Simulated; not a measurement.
**Single-point calculation of WSi2**

WSi2 (slab, 9 atoms in the cell), computed with DFT r2SCAN, scalar-relativistic, plane waves, PAW, no spin polarisation.

The structure derives from an entry of the Crystallography Open Database. It belongs to a series of runs on one base structure; here: vacuum: 10. Figures and captions count atoms from 1; the log counts them from 0 in places.

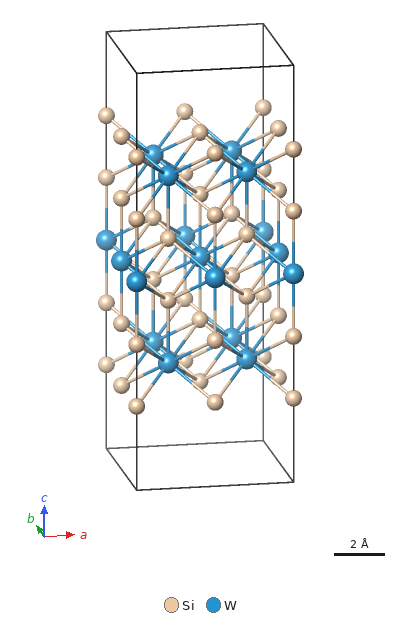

*The input geometry (ball-and-stick view of the 2 × 2 repeat of the cell, with the vacuum cut short, seen slightly off an axis).*

### Key numbers

```json
{"quantity": "outcome", "value": "converged"}
{"quantity": "electrons treated", "value": "66"}
{"quantity": "free energy", "value": "−35025.6157 eV"}
{"quantity": "work function, top face", "value": "4.63 eV"}
{"quantity": "work function, bottom face", "value": "4.63 eV"}
{"quantity": "Fermi energy", "value": "7.642 eV"}
{"quantity": "gap on the k-point mesh", "value": "none (metallic)"}
{"quantity": "work function (upper face)", "value": "4.63 eV"}
{"quantity": "largest force (length of the vector)", "value": "0.435 eV/Å"}
{"quantity": "hardware", "value": "1 thread of Intel Xeon @ 2.50GHz (Skylake/Cascade Lake), 32 GiB of memory available, shared host"}
{"quantity": "wall time", "value": "46 s"}
{"quantity": "peak memory", "value": "0.83 GiB"}
```

### Remarks

The program warns: the density in the vacuum is higher than it should be, so vacuum levels may be off; the exchange-correlation potential is rough where the density is thin. Spin–orbit coupling is left out, which matters for W.

### Input
```yaml
crystal:
  lattice:
    - [3.2112931008, 0.0, 0.0]
    - [0.0, 3.2112931008, 0.0]
    - [0.0, 0.0, 20.3828727967]
  atoms:
    - { symbol: Si, position: [0.0, 0.0, 0.2453039888] }
    - { symbol: W, position: [0.5, 0.5, 0.3085496516] }
    - { symbol: Si, position: [0.0, 0.0, 0.3717953145] }
    - { symbol: Si, position: [0.5, 0.5, 0.4367543372] }
    - { symbol: W, position: [0.0, 0.0, 0.5] }
    - { symbol: Si, position: [0.5, 0.5, 0.5632456628] }
    - { symbol: Si, position: [0.0, 0.0, 0.6282046855] }
    - { symbol: W, position: [0.5, 0.5, 0.6914503484] }
    - { symbol: Si, position: [0.0, 0.0, 0.7546960112] }
basis:
  ecutwfc: 500
kpoints:
  mp_grid: { grid: [11, 11, 1] }
hamiltonian:
  xc: r2scan
scf:
  occupations: { method: gaussian, width: 0.1 }
output:
  forces: true
  stress: true
  eigenvalues: true
  write_density: true
  write_potential: true
  elf: true
  volumetric_format: npy
efield:
  axis: 3
  dipole_correction: true
  ramp_width: 0.04
```

Launched with:
```bash
dft run input.yaml --threads 1 --pin off --max-ram 2560MiB --backend cpu --events-out ev --progress --plain --runs-dir out
```

### What the program printed
```
Engine: dft, x86_64-unknown-linux-gnu
Pseudopotentials: kind: paw
Pseudopotential: Si, paw, valence charge 4, recommended cutoff 500 eV (meta_gga), Si.paw
Pseudopotential: W, paw, valence charge 14, recommended cutoff 500 eV (meta_gga), W.paw
Functional definition: r2SCAN
  parameter k0 = 0.174
  parameter k1 = 0.065
  parameter a1 = 4.9479
  exchange = r2scan_x(k0 = k0, k1 = k1, a1 = a1)
  correlation = r2scan_c
Crystal: 9 atoms, lattice volume = 210.196 Å³
Basis set: ecut = 500 eV, 5327 PW (Γ), exchange–correlation on 96×96×600 points (64 copies of the dense FFT grid, shifted against one another)
Bands: 42, of which v1, the nominal top of the filled ones, is band 33 counted from 1 (32 counted from 0)
Symmetry: 8 space group operations
k-points: 21 of 121
Non-local potential: Si, projectors of the file, l = 0: 2, l = 1: 2, l = 2: 2
Non-local potential: W, projectors of the file, l = 0: 3, l = 1: 2, l = 2: 2, l = 3: 1
PAW form: soft (Blöchl's): semilocal exchange-correlation on the pseudo side does not see the compensation charge
PAW frozen core: Si, regenerated for the run's functional (the file was generated under x = pbe(κ = 0.804, μ = 0.2195149727645171), c = pbe(β = 0.06672455060314922))
PAW frozen core: W, regenerated for the run's functional (the file was generated under x = pbe(κ = 0.804, μ = 0.2195149727645171), c = pbe(β = 0.06672455060314922))
PAW one-centre angular grid: Si, 302 points (default); XC on 160 Gauss nodes
PAW one-centre angular grid: W, 590 points (default); XC on 160 Gauss nodes
Initial density: superposition of atomic densities (neutral atoms: chi_scale 0, normalization atom), corrected by the library's trained network
Initial wavefunctions: pseudopotential atomic-orbital guess
Functional: x = r2scan, c = r2scan; τ floored in thin density (d = 2e-4 eV/Å³)
SCF iter   1: F=—  HF=-35025.483389 eV  |F-HF|=—  |Δ(HF+E_count)|=         —  Δρ=9.49e-3  dr2=5.37e-1  dr2_τ=2.50e-1  ethr=1.77e-3  p=0.000 e·Å  D=1.94e-13 V/Å  ΔV_dip=-0.00 eV  dr2_dipole=2.35e-9  V_vac-E_F(+/−)=5.05/5.05 eV  ⟨swp⟩=10.6  Hψ=5263  notcnv=0
efield: sawtooth ramp at fractional position 0.9800 (placed from the atoms, in the widest stretch of the axis that holds none; the zero of the levels goes with the place), width 0.0400; the density the first Hamiltonian is built on has a dipole p = 0.000 e·Å; the dipole correction subtracts the counter field D = 1.94e-13 V/Å, which shifts the + side's vacuum level by -0.00 eV against the − side's; the planar-averaged density in the ramp window peaks in size at 5.7e-4 e/Å³
preconditioner: auto → LDOS  [metal: Δε(μ)=0.035 eV  Ē_g=7.348 eV  σ=0.100 eV  W_gap=0.20  n_scr=42 (ndim 8)  ℏωp=16.6 eV  f_vac=0.326  D(μ)=2.23/eV (n_scr^D=8)  β→1.0]
SCF iter   2: F=—  HF=-35025.695171 eV  |F-HF|=—  |Δ(HF+E_count)|=   2.12e-1  Δρ=9.23e-3  dr2=7.34e-1  dr2_τ=4.36e-2  ethr=8.13e-4  p=0.000 e·Å  D=1.75e-6 V/Å  ΔV_dip=-0.00 eV  dr2_dipole=1.73e-8  V_vac-E_F(+/−)=4.56/4.56 eV  ⟨swp⟩=3.6  Hψ=1736  notcnv=0  defer=53
SCF iter   3: F=—  HF=-35025.613189 eV  |F-HF|=—  |Δ(HF+E_count)|=   8.20e-2  Δρ=1.83e-3  dr2=4.93e-3  dr2_τ=1.04e-3  ethr=8.13e-4  p=0.000 e·Å  D=2.30e-6 V/Å  ΔV_dip=-0.00 eV  dr2_dipole=1.93e-9  V_vac-E_F(+/−)=4.67/4.67 eV  ⟨swp⟩=2.7  Hψ=1322  notcnv=0  defer=53
SCF iter   4: F=—  HF=-35025.615519 eV  |F-HF|=—  |Δ(HF+E_count)|=   2.33e-3  Δρ=5.57e-4  dr2=1.76e-3  dr2_τ=7.29e-5  ethr=7.47e-6  p=0.000 e·Å  D=4.24e-6 V/Å  ΔV_dip=-0.00 eV  dr2_dipole=2.64e-14  V_vac-E_F(+/−)=4.64/4.64 eV  ⟨swp⟩=3.1  Hψ=1733  notcnv=0  defer=53
SCF iter   5: F=—  HF=-35025.615692 eV  |F-HF|=—  |Δ(HF+E_count)|=   1.73e-4  Δρ=1.37e-4  dr2=1.20e-4  dr2_τ=1.88e-6  ethr=2.67e-6  p=0.000 e·Å  D=8.49e-7 V/Å  ΔV_dip=-0.00 eV  dr2_dipole=7.34e-12  V_vac-E_F(+/−)=4.63/4.63 eV  ⟨swp⟩=2.1  Hψ=1263  notcnv=0  defer=53
SCF iter   6: F=—  HF=-35025.615688 eV  |F-HF|=—  |Δ(HF+E_count)|=   3.55e-6  Δρ=5.36e-5  dr2=2.04e-5  dr2_τ=1.15e-6  ethr=1.82e-7  p=0.000 e·Å  D=4.31e-7 V/Å  ΔV_dip=-0.00 eV  dr2_dipole=6.00e-10  V_vac-E_F(+/−)=4.63/4.63 eV  ⟨swp⟩=3.3  Hψ=1648  notcnv=0  defer=53
SCF iter   7: F=—  HF=-35025.615746 eV  |F-HF|=—  |Δ(HF+E_count)|=   5.79e-5  Δρ=1.49e-5  dr2=7.23e-7  dr2_τ=5.14e-8  ethr=3.09e-8  p=0.000 e·Å  D=9.90e-8 V/Å  ΔV_dip=-0.00 eV  dr2_dipole=3.30e-11  V_vac-E_F(+/−)=4.63/4.63 eV  ⟨swp⟩=2.1  Hψ=1280  notcnv=0  defer=53
SCF iter   8: F=-35025.615746 eV  HF=-35025.615746 eV  |F-HF|=1.87e-8  |Δ(HF+E_count)|=   2.18e-7  Δρ=3.81e-6  dr2=7.00e-8  dr2_τ=2.18e-9  ethr=1.52e-10  p=0.000 e·Å  D=1.60e-8 V/Å  ΔV_dip=-0.00 eV  dr2_dipole=2.08e-11  V_vac-E_F(+/−)=4.63/4.63 eV  ⟨swp⟩=23.6  Hψ=9357  notcnv=0
WARN: efield: at this solve's end the planar-averaged density reaches 7.41e-5 e/Å³ inside the ramp window [0.9309, 0.0691] (bound 1e-5 e/Å³); the window's nearer edge stands 3.59 Å from this solve's nearest atom along the axis. Its work functions, free energy, forces, stress, dipole, levels and responses can be off, and this figure does not tell by how much. A short vacuum, a low `basis.ecutwfc` or `basis.ecutrho_ratio` and negative occupations (`scf.occupations.method`) can put density there. See the manual's quickstart, § The vacuum guard
SCF 1 converged in 8 iterations: F = -35025.615746 eV  dr2 = 7.00e-8
  greatest PAW one-centre occupation: 0.999 electrons in one spin orbital (limit 2), on the W atom at site 7 (counted from 0), in its partial waves of l = 0
```

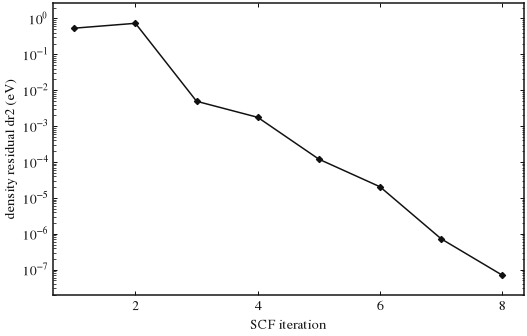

*Convergence of the self-consistent field: density residual dr2 against the SCF iteration.*

The residual falls almost steadily, with no more than small rises.

```
WARN: The output density's exchange-correlation potential varies sharply where the density is thin. Do not read a vacuum level from v_tot or v_xc, or from such a field of the output density. On a cell that repeats whose density bears no net charge and no dipole along the vacuum's axis use v_es (v_loc + v_h of the components); under efield.dipole_correction with no amplitude use v_es + v_field, which holds any external_charges[].barrier, or the levels of the report's work_function block, which leave it out; under a non-zero efield.amplitude the vacuum is tilted and has no level; on a cell that repeats and bears such a dipole with no correction it is tilted too, and efield.dipole_correction with no amplitude gives each side of its ramp a level where efield: is served; in a cell that repeats whose density bears a net charge (total_charge, or a fill off its count) it is curved and has none; of a slab under crystal.periodic whose density bears no net charge use v_es, which has a level on each side, short of where the two are joined; of another it falls or rises all the way out and has none; of a slab beside external_charges read slab_vacuum_level instead, which it has where they leave it neutral. The grid or the basis barely resolves most such structure, and the values can differ between equally converged runs; as a rule a tighter scf.convergence.dr2_threshold does not remove it. Where the density itself ripples (under the LDA too) a higher basis.ecutwfc lessens it. The files hold the spikes' plane waves up to the density's cutoff. Files: v_tot_of_output_density and the like, and their columns of v_z.tsv (output.write_potential); v_xc_of_output_density and the like, and their columns of v_comp_z.tsv (output.write_potential_components). Measured: with its Gaussian average of σ = 0.25 Å subtracted twice, the exchange-correlation potential is over 0.1 eV at 2688 of the grid points where the equally averaged density (valence and model cores) is under 1e-3 e/Å³, and 2.18 eV at the most among them, at an averaged density of 2.8e-6 e/Å³. The input density's (outcome.potential() and, of a run that writes arrays, v_tot and v_xc) is over 0.1 eV, so measured, at 2679 points of its own thin density, 1.84 eV at the most. See output.write_potential in the manual, Limitations
SCF converged after 8 iterations
Free energy (F): -35025.615746 eV
Harris-Foulkes:  -35025.615746 eV  (|F-HF|=1.87e-8)
Internal energy: -35025.602003 eV  (E = F + TS)
E sigma→0 (E₀):  -35025.608874 eV
Entropy (-TS):   -0.013744 eV (-1.527 meV/atom)
Fermi energy:    7.641508 eV
Dipole field:    D = 0.000006 V/Å  (p = 0.000007 e·Å, saw-weighted, corrected)
Work function:   Φ+ = 4.6258 eV   Φ− = 4.6259 eV
Levels:          The Fermi level and band energies are counted from a zero that moves with the ramp; work functions are not
Vacuum region:   at the solve's end the planar-averaged density reaches 7.41e-5 e/Å³ inside the ramp window [0.9309, 0.0691] (bound 1e-5 e/Å³)
--- Per-component energies (eV) ---
  E_band       = -863.259492
  E_kinetic    = 1616.098405
  E_local      = -27618.506699  (includes V_loc(G=0)·N_el)
  E_nonlocal   = 150.948313
  E_hartree    = 13221.239593
  E_xc         = -1063.709022
  E_vxc        = -1091.884180  (∫ρ·V_xc dr)
  E_paw        = -28897.059798  (= ΣΔE_a)
  E_vpaw       = -416.325359  (= ΣTr[D̂ρ^β])
  E_aug_tail   = -0.000135  (compensation charges beyond the density's cutoff)
  E_vtau       = 53.950901  (kinetic-family band-sum trace: ∫τ·v_τ [+ j·A + Jᵃ·Aᵃ] dr)
  E_efield     = 0.000000  (sawtooth field / dipole correction)
  E_vefield    = 0.000000  (∫n·V_field dr)
  E_ewald      = 7567.609785
  E_core_change = -2.222444  (= ΣΔE_core)
  E_smearing   = -0.013744  (= −TS)
  E_closure    = -0.000000  (closes the sum)
  Σ components = -35025.615746   (vs F -35025.615746, Δ=0.00e0)
--- Forces (eV/Å), atoms counted from 1 ---
  atom   1  Si     0.00000000     0.00000000     0.42878078
  atom   2  W      0.00000000     0.00000000     0.19831445
  atom   3  Si    -0.00000000     0.00000000    -0.31134681
  atom   4  Si     0.00000000     0.00000000    -0.43509106
  atom   5  W     -0.00000000     0.00000000    -0.00005043
  atom   6  Si     0.00000000     0.00000000     0.43510171
  atom   7  Si     0.00000000     0.00000000     0.31137035
  atom   8  W      0.00000000     0.00000000    -0.19827835
  atom   9  Si    -0.00000000     0.00000000    -0.42879184
  max |Σ_I F_I| component: 8.80e-6 eV/Å
--- Stress (GPa, compression-positive) ---
       -1.465203       0.000000      -0.000000
        0.000000      -1.465203       0.000000
       -0.000000       0.000000      -2.476999
  P = ⅓ Tr σ = -1.8025 GPa (-18.025 kbar)
--- Band table (eV; the first three rows and the last of 21) ---
  k-point 0: bands = ["-67.9006", "-67.9006", "-67.8314", "-31.5871", "-31.5864", "-31.5187", "-31.5187", "-31.5187", "-31.5187", "-31.5077", "-31.4864", "-31.4864", "-6.7257", "-5.8106", "-4.1755", "-2.9720", "-1.1383", "1.2981", "1.8830", "3.9589", "4.2307", "4.3889", "5.0433", "5.0433", "5.1313", "5.4311", "5.7855", "5.7855", "7.0638", "7.0638", "8.2011", "8.2011", "8.4550", "8.5403", "8.5502", "8.5984", "8.7181", "9.6290", "9.6290", "10.6670", "10.6670", "10.9274"]
  k-point 1: bands = ["-67.8999", "-67.8999", "-67.8307", "-31.5849", "-31.5842", "-31.5377", "-31.5377", "-31.5169", "-31.5169", "-31.5056", "-31.5055", "-31.4845", "-6.5856", "-5.6789", "-4.0209", "-2.8647", "-1.0484", "1.3188", "1.9771", "3.7022", "3.9936", "4.3826", "4.5981", "5.1066", "5.1242", "5.3274", "5.7266", "5.8109", "6.8147", "7.0969", "7.5499", "7.8369", "7.8596", "8.1560", "8.4764", "8.8843", "9.2537", "9.5595", "10.2126", "10.3704", "11.0150", "11.4300"]
  k-point 2: bands = ["-67.8980", "-67.8980", "-67.8288", "-31.5883", "-31.5883", "-31.5788", "-31.5785", "-31.5567", "-31.5120", "-31.5120", "-31.4995", "-31.4795", "-6.1725", "-5.2930", "-3.5717", "-2.5499", "-0.8055", "1.2448", "2.2121", "2.6779", "3.1570", "4.1993", "4.2910", "5.0108", "5.3431", "5.3665", "5.4536", "5.7749", "6.2889", "6.7812", "6.8139", "7.0563", "7.3752", "8.1838", "8.2672", "8.9307", "9.5983", "9.7158", "10.0177", "10.9573", "11.3403", "11.7509"]
  k-point 20: bands = ["-67.8838", "-67.8838", "-67.8145", "-31.7152", "-31.7151", "-31.7146", "-31.7146", "-31.6850", "-31.6845", "-31.5348", "-31.5348", "-31.4549", "-2.2655", "-2.0016", "-1.9424", "0.0863", "0.5763", "0.6524", "1.1375", "1.8006", "2.0490", "2.8689", "3.1880", "3.5762", "3.6920", "3.6992", "3.7046", "4.7917", "4.9988", "5.3190", "5.5793", "5.7909", "6.2894", "7.8111", "9.0852", "10.0834", "10.7924", "10.8529", "10.9611", "11.1138", "11.1539", "11.5758"]
```

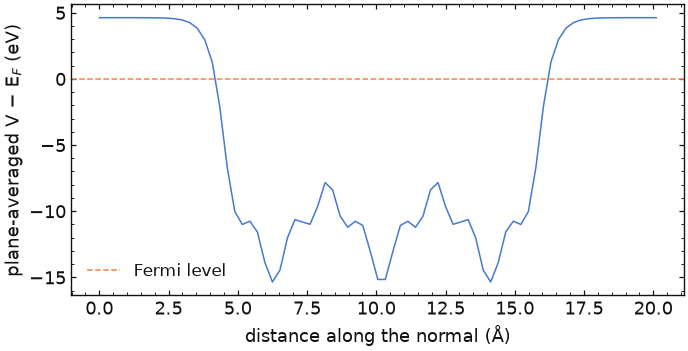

*Plane average of the electrostatic potential energy of an electron across the cell, from the Fermi level.*

The vacuum level lies 4.63 eV above the Fermi level.

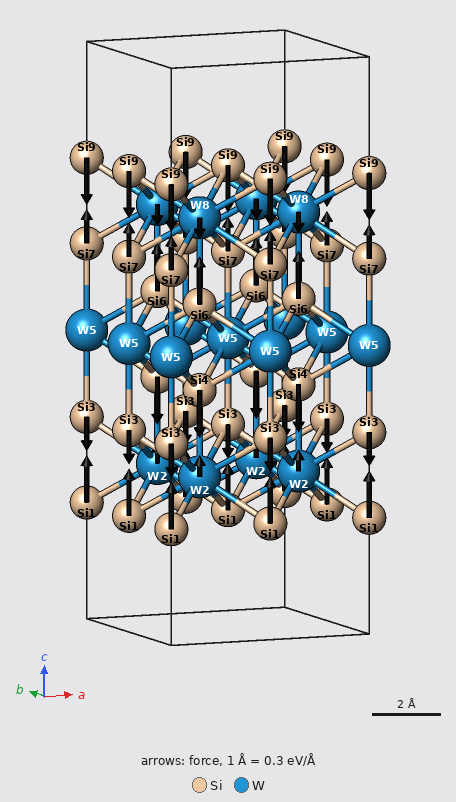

*Forces on the atoms as black arrows (ball-and-stick view of the 2 × 2 repeat of the cell, with the vacuum cut short, seen slightly off an axis; atoms are numbered from 1 in the order of the input).*

The largest act on Si4, Si6 (0.44 eV/Å); Si1, Si9 (0.43 eV/Å); Si3, Si7 (0.31 eV/Å); W2, W8 (0.20 eV/Å). The geometry is not a stationary point of this energy.

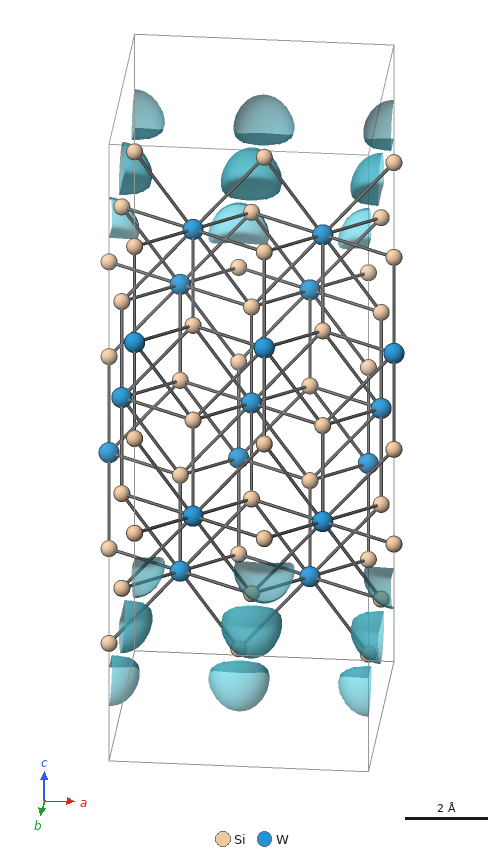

*Isosurface of the electron localisation function at 0.85 (cyan), seen at an oblique angle. Only the valence region is drawn (cores and ρ < 0.01 e/Å³ removed). Sticks mark near contacts.*

Counts are for one cell; the picture repeats the cell along the surface.  Values along some short contacts: Si–W (2.61 Å): the ELF is about 0.45 at the midpoint. The fields are those of the smooth PAW valence density.

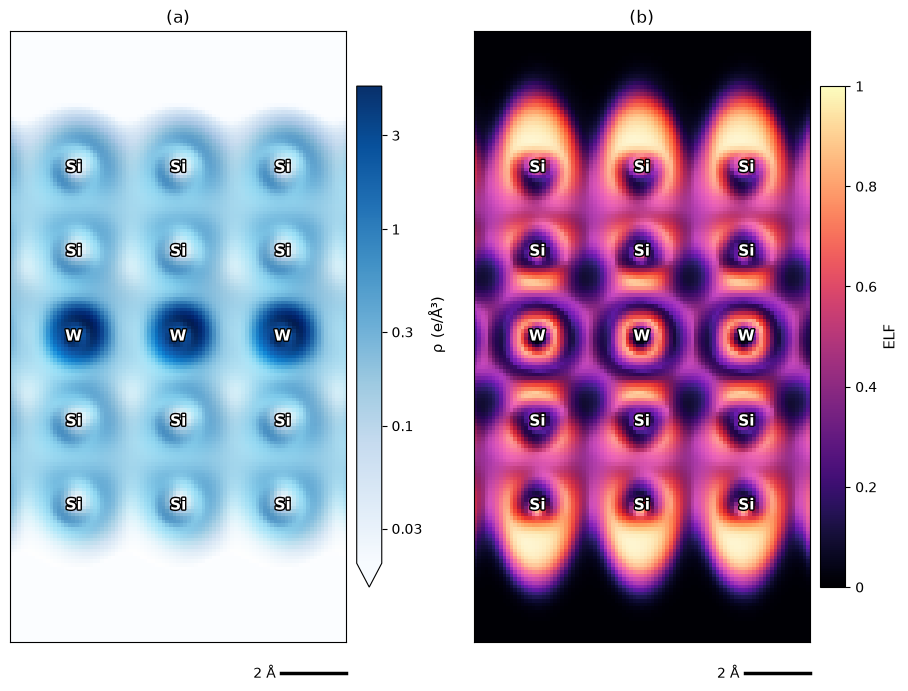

*(a) valence charge density (pseudo); (b) electron localisation function on the (010) plane of the calculation cell, a cut from vacuum to vacuum.*

Atoms in the plane: Si and W. Si–W (2.61 Å): ρ is about 0.43 e/Å³ halfway; the ELF is about 0.45 at the midpoint. The density dies away to nearly zero in the vacuum. The strong features right at W lie inside the PAW spheres (semicore, d or f shells) and say nothing about bonding.
